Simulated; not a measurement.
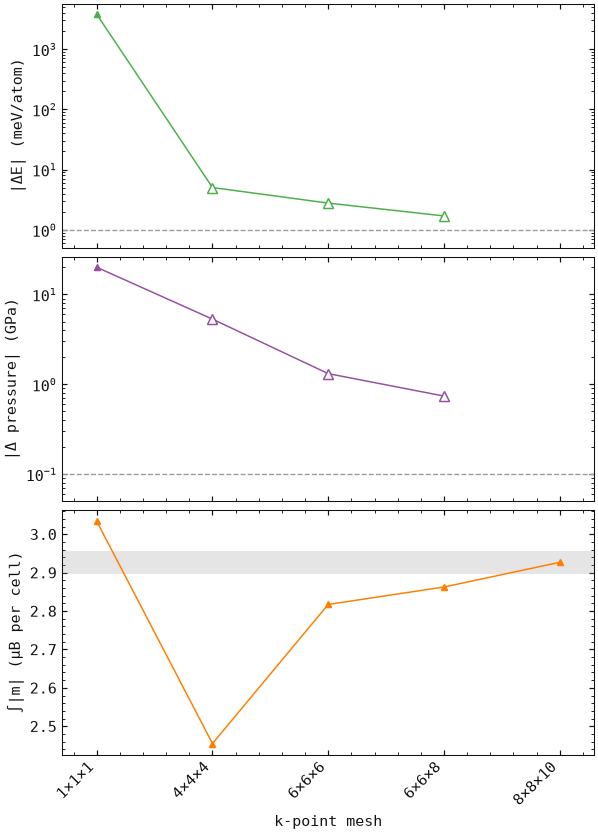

Convergence test: the k-point mesh is varied and all else is held.
- system: CoO (P1, 2 atoms in the cell)
- method: DFT PBEsol, scalar-relativistic, plane waves, PAW; cutoff 420 eV, Gaussian smearing of 0.1 eV, collinear spins
ΔE is the free energy less its value at the densest setting, 8×8×10.
Dashed lines or grey bands mark the tolerance: 1 meV/atom, 0.1 GPa and 0.03 μB per cell.
On logarithmic panels, open markers lie below the reference value and filled ones above.
The atoms sit off their equilibrium sites.

**From which setting is the free energy converged to 1 meV/atom?**

The free energy at the last setting but one, 6×6×8, is still more than 1 meV/atom from the densest setting's value, so the scan doesn't show it converged. It is off by 3800 meV/atom at 1×1×1, 2.8 meV/atom at 6×6×6 and 1.7 meV/atom at 6×6×8. The system is metallic at this level, and the Fermi surface makes the k-point sum converge slowly and unevenly.

**And the pressure, to 0.1 GPa?**

The pressure at the last setting but one, 6×6×8, is still more than 0.1 GPa from the densest setting's value, so the scan doesn't show it converged. It is off by 20 GPa at 1×1×1, 1.3 GPa at 6×6×6 and 0.74 GPa at 6×6×8.

**And the absolute moment ∫|m|, to 0.03 μB per cell?**

The absolute moment ∫|m| at the last setting but one, 6×6×8, is still more than 0.03 μB per cell from the densest setting's value, so the scan doesn't show it converged. It is 3.03 μB per cell at 1×1×1, 2.45 μB per cell at 4×4×4, 2.82 μB per cell at 6×6×6, 2.86 μB per cell at 6×6×8 and 2.93 μB per cell at 8×8×10.

Timing: 5 timed runs behind this (PBEsol single point; inputs of 2 atoms) took 1.7 to 42 s of wall time each (median 14 s), on one thread of Arm Neoverse V2. Launch command: `dft run input.yaml --threads 1 --pin off --max-ram 2560MiB --backend cpu --events-out ev --progress --plain --runs-dir out`. The hosts were shared with other jobs. The program was a development build.
